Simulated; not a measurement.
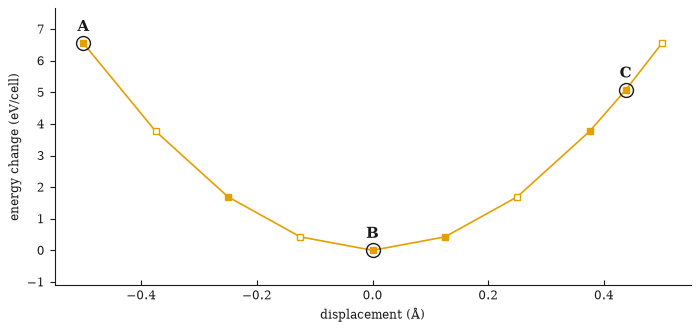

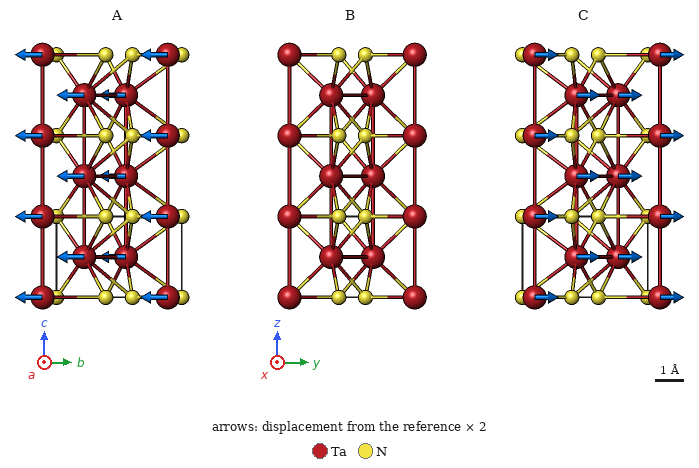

Energy scan for a crystal of TaN (P-62m), in which the whole Ta sublattice is shifted rigidly, along Cartesian [0 1 0], all else fixed. The lettered frames are marked on the plot. Hollow markers are points alike by symmetry, not computed again. A ball-and-stick model of the cell of the calculation, repeated 2 × 1 × 3 with one cell outlined, seen along the a axis. Blue arrows: displacements from the reference.

Computed with DFT PBEsol, scalar-relativistic, plane waves, PAW. Settings: plane-wave cutoff 420 eV; k-point mesh 12 × 12 × 16; occupations gaussian; smearing width 0.15 eV; no spin polarisation. Energies (free energies at the smearing named) are counted from the relaxed crystal.

Describe the profile.

Answer. The lowest computed point lies at the displacement 0.00 Å (0.00 eV/cell). The end points stand at 6.55 eV/cell (−0.50 Å) and 6.55 eV/cell (0.50 Å). A fit over the points gives a curvature at zero of about 54 eV/Å² per cell. The well is symmetric. At the highest point the shortest interatomic distance is 1.62 Å, against 2.04 Å in the reference. The distortion takes the space group from P-62m to Pm.

The computed points:

```csv
displacement (Å),energy change (eV/cell)
−0.5000,6.55
−0.3750,3.76
−0.2500,1.69
−0.1250,0.43
0.0000,0.00
0.1250,0.43
0.2500,1.69
0.3750,3.76
0.4375,5.07
0.5000,6.55
```

Points that are alike by symmetry were computed once.

Run times: 6 of the runs behind this (PBEsol single point; inputs of 6 atoms) took 75 s to 5.2 min of wall time each (median 3.6 min), on one thread of Arm Neoverse N1. Launch command: `dft run input.yaml --threads 1 --pin off --max-ram 2560MiB --backend cpu --events-out ev --progress --plain --runs-dir out`. The hosts were shared with other jobs. The program was a development build.
